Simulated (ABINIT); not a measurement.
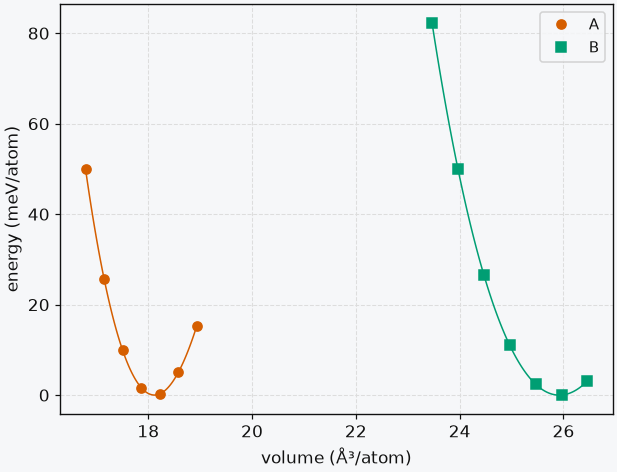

The figure compares two calculations of the energy against volume, each curve from its own zero. The first is for Te₂Mo, space group P6_3/mmc (No. 194).

The cell holds 6 atoms.

Method: plane-wave DFT, no spin polarisation; energies at scaled volumes of the given cell, shape and fractions fixed, counted from the fit's minimum, third-order Birch-Murnaghan fit (ABINIT 10.8.3). Level: PBE.

```json
{"setting": "k mesh", "value": "9×9×2"}
{"setting": "occupations", "value": "Fermi–Dirac"}
{"setting": "smearing width", "value": "0.05 eV"}
{"setting": "potentials", "value": "JTH PAW PBE v2.0"}
{"setting": "wave cutoff", "value": "408.2 eV"}
{"setting": "program settings", "value": "ecut fine grid 816.342 eV"}
```

In the second, Te is replaced by S on all its sites, which gives MoS₂ in the same structure. The second calculation uses wave cutoff 544.2277 eV and k mesh 10×10×3.

Question: Which of A and B is the second calculation, and what did the change do?

Answer: A. The equilibrium volume falls from 25.92 to 18.12 Å³/atom (−30 %) and the bulk modulus rises from 92.8 to 144.1 GPa (+55 %).

For both, limits of the calculation: pressures at fixed basis lie under the slope of the energies; the atomic fractions, and in a volume scan the shape, are frozen while scaling, which makes layered, chain and framework solids too stiff.

V0 and the bulk modulus come from third-order Birch–Murnaghan fits.

Run times: of two timed runs behind this (PBE equation of state; inputs of 6 atoms), the shorter took 6.4 min of wall time and the longer 14 min, on one thread of Arm Neoverse V1 or Intel Xeon 6975P-C (Granite Rapids). Launch command: `abinit run.abi > log 2>&1`. The hosts were shared with other jobs, which can slow a run.
